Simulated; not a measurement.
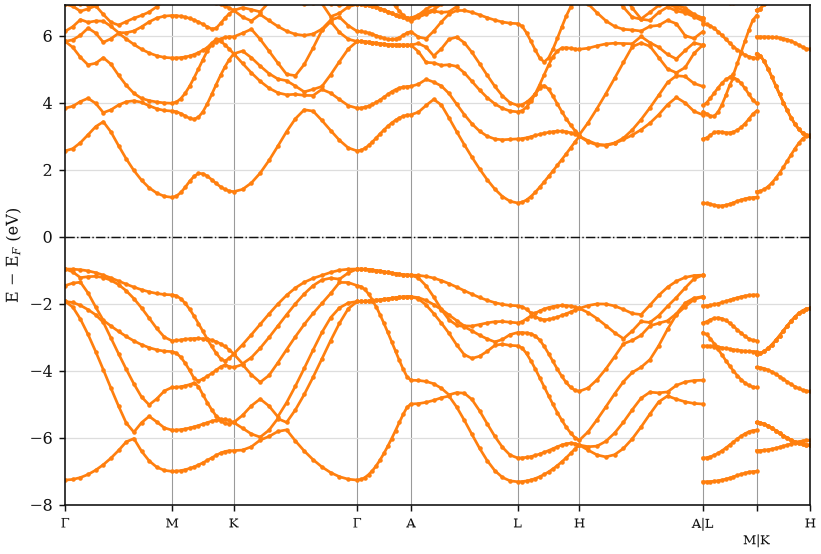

Band structure. Energies are counted from the Fermi level.

Which of these calculations gave it?
A. PtS2, space group R3m, 3 atoms in the primitive cell, relaxed with r2SCAN+rVV10 (a = 3.478 Å, c = 15.288 Å (hexagonal axes)); PBE
B. CuSiO3, space group Pmma, 10 atoms in the cell (a = 8.96 Å, b = 2.86 Å, c = 4.92 Å, α = 90.00°, β = 90.00°, γ = 90.00°); PBEsol
C. MgAl2C2, space group P-3m1 (No. 164), 5 atoms in the cell (a = 3.377 Å, c = 5.817 Å (hexagonal axes)); BLYP

Answer. C. The material is gapped. The gap along this path is 1.89 eV and indirect, from the valence-band top at Γ to the conduction-band bottom between L and M; the smallest direct gap is 2.87 eV, between L and M. At L the lowest conduction band lies only 0.08 eV higher. Two bands meet at the valence-band top at Γ: it is doubly degenerate (spin aside). The top valence band spans 2.5 eV and the lowest conduction band 3.2 eV. A hexagonal (primitive) lattice: the path Γ–M–K–Γ–A–L–H–A|L–M|K–H runs through the special points of its Brillouin zone.

Computed with an electronic-structure code: BLYP, built-in PAW, no spin polarisation, no spin-orbit coupling, 7×7×4 k mesh, 420 eV cutoff, Fermi-Dirac smearing of 0.05 eV.

Forces of over 1 eV/Å show positions far from the minimum, so gaps and moduli don't describe the material at rest. The PAW data sets were made with another functional. LDA, GGA and most meta-GGA functionals understate gaps. The cell is at 5 GPa in this functional.

Wall time of the runs: BLYP band structure (5 atoms), 3 s on 2 threads of Arm Neoverse V1; PBE band structure (3 atoms), 5.1 s on 2 threads of Arm Neoverse V2; PBEsol band structure (10 atoms), 34 s on 4 threads of AMD EPYC 7571. The times give a sense of scale, and aren't a controlled comparison. The hosts were shared, and the program was a development build.
